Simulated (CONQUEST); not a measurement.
**A series of single points on Ag**

System: Ag (2 atoms in the cell).
Method: Kohn-Sham DFT of a periodic cell, PBE, PseudoDojo NC PBE, no spin polarisation (CONQUEST 1.3).

The 7 runs differ only in the geometry, by an even scaling of the cell at fixed fractional positions. The structure derives from an entry of the Crystallography Open Database.

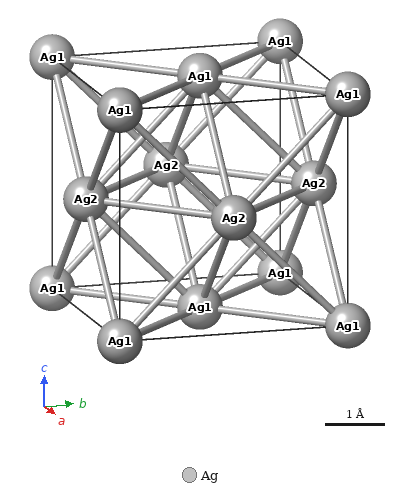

Figure 1. The structure of run 4 (ball-and-stick view of the cell 2 times as large as that of the calculation, set on its symmetry axes, seen slightly off an axis; atoms are numbered from 1 in the order of the input).

### Input of run 4
```
IO.Title Ag
IO.Coordinates coords.dat
IO.FractionalAtomicCoords T
IO.Iprint 2
IO.Iprint_init 1
General.NumberOfSpecies 1
General.PseudopotentialType hamann
AtomMove.TypeOfRun static
AtomMove.FullStress T
Grid.PointsAlongX 32
Grid.PointsAlongY 32
Grid.PointsAlongZ 40
DM.SolutionMethod diagon
Diag.MPMesh T
Diag.GammaCentred T
Diag.MPMeshX 9
Diag.MPMeshY 9
Diag.MPMeshZ 7
Diag.kT 0.00183747
minE.SCTolerance 1e-6
SC.MaxIters 100
IO.AtomChargeOutput T
%block ChemicalSpeciesLabel
1 107.870 Ag
%endblock
```

Command:
```bash
Conquest
```

Lattice vectors (Å) and fractional positions of run 4:
```
   2.888885    0.000000    0.000000
   0.000000    2.888885    0.000000
   0.000000    0.000000    4.085500
Ag  0.000000  0.000000  0.000000
Ag  0.500000  0.500000  0.500000
```

Run 6 has the same physical settings and fractional positions; its lattice vectors (Å) are:
```
   2.926901    0.000000    0.000000
   0.000000    2.926901    0.000000
   0.000000    0.000000    4.139263
```

### Results, with one run withheld

| run | volume per atom (Å³) | free energy per atom, from the lowest run given (meV) | pressure (GPa) |
| --- | --- | --- | --- |
| 1 | 16.025 | 63.52 | 12.63 |
| 2 | 16.366 | 40.31 | 9.36 |
| 3 | 16.707 | 23.08 | 6.99 |
| 4 | 17.048 | 10.81 | 4.43 |
| 5 | 17.389 | 3.44 | 2.57 |
| 6 | 17.730 | ? | ? |
| 7 | 18.071 | 0.00 | −0.82 |

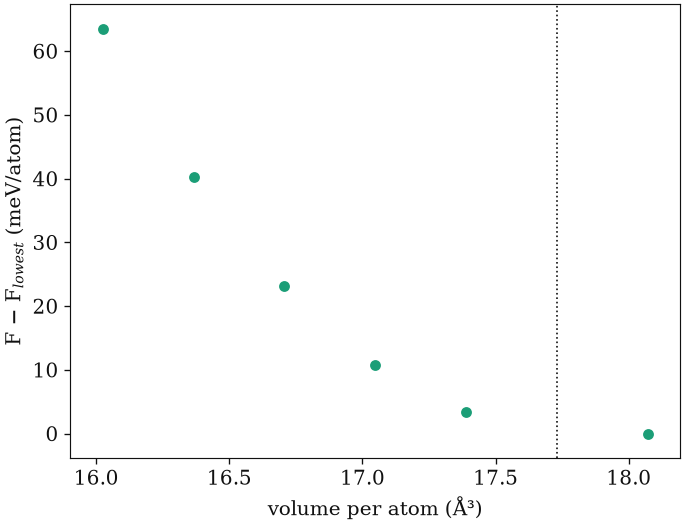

Figure 2. Free energy per atom of the runs given; the dotted line marks run 6.

Estimate the energy of run 6 from the others.

A cubic polynomial in V^(−2/3) (the Birch–Murnaghan form), fitted to the 6 runs given, misses them by at most 0.10 meV per atom. With x = V^(−2/3) − 0.15177 Å⁻², it reads F = 15.12 + 5675.4 x + 5.3155e+05 x² + 2.6662e+06 x³ (meV per atom). At run 6 it gives −0.09 meV per atom, and the run itself gives −0.19. The slope of the fit gives a pressure −dF/dV of 0.76 GPa there, and the run prints 0.66 GPa. The two needn't agree exactly: the fit is approximate, and the printed stress carries an error of its own. The fit has its minimum at 17.889 Å³ per atom, where V d²F/dV² gives 82.9 GPa: the bulk modulus at this level, since symmetry fixes the shape and the positions.

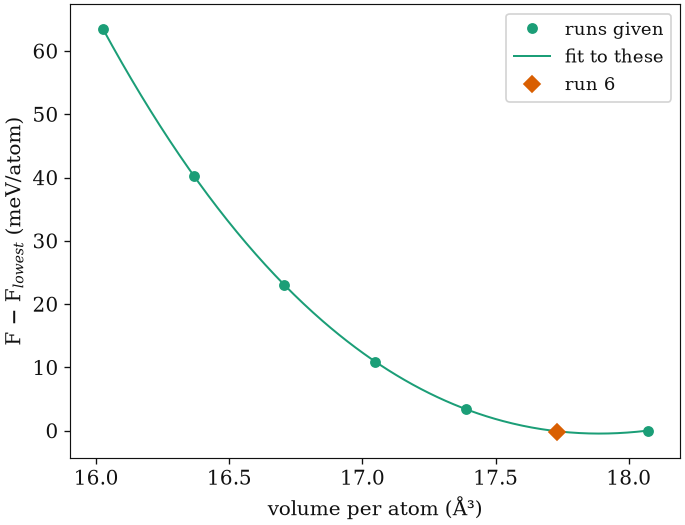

Figure 3. The fit and the withheld run.

### Some lines of the output (run 6)
```
[...]
          DFT Total Energy                 :      -309.972716430305240 Ha
          Free Energy (E-TS)               :      -309.994746750929210 Ha
          DFT Total Energy                 :      -309.994479443970590 Ha
          Free Energy (E-TS)               :      -309.994692497583287 Ha
          DFT Total Energy                 :      -309.994529545796354 Ha
          Free Energy (E-TS)               :      -309.994689567114222 Ha
          DFT Total Energy                 :      -309.994529819155787 Ha
          Free Energy (E-TS)               :      -309.994689568327885 Ha
          DFT Total Energy                 :      -309.994529736138873 Ha
          Free Energy (E-TS)               :      -309.994689742861681 Ha
          DFT Total Energy                 :      -309.994529986306929 Ha
      | Free Energy as E-TS      =      -309.994689742861681 Ha
      |* DFT total energy        =      -309.994529986306929 Ha
    force: Average pressure:      0.65953045 GPa
```

Notes: Points of doubt noted for this run: small atomic basis. With a small basis of atomic orbitals these values can differ much from converged plane-wave results.

Run times: 7 timed runs behind this (PBE equation of state) took 29 to 31 s of wall time each (median 30 s), on one thread of Intel Xeon Platinum 8581C (Emerald Rapids). The hosts were shared with other jobs.
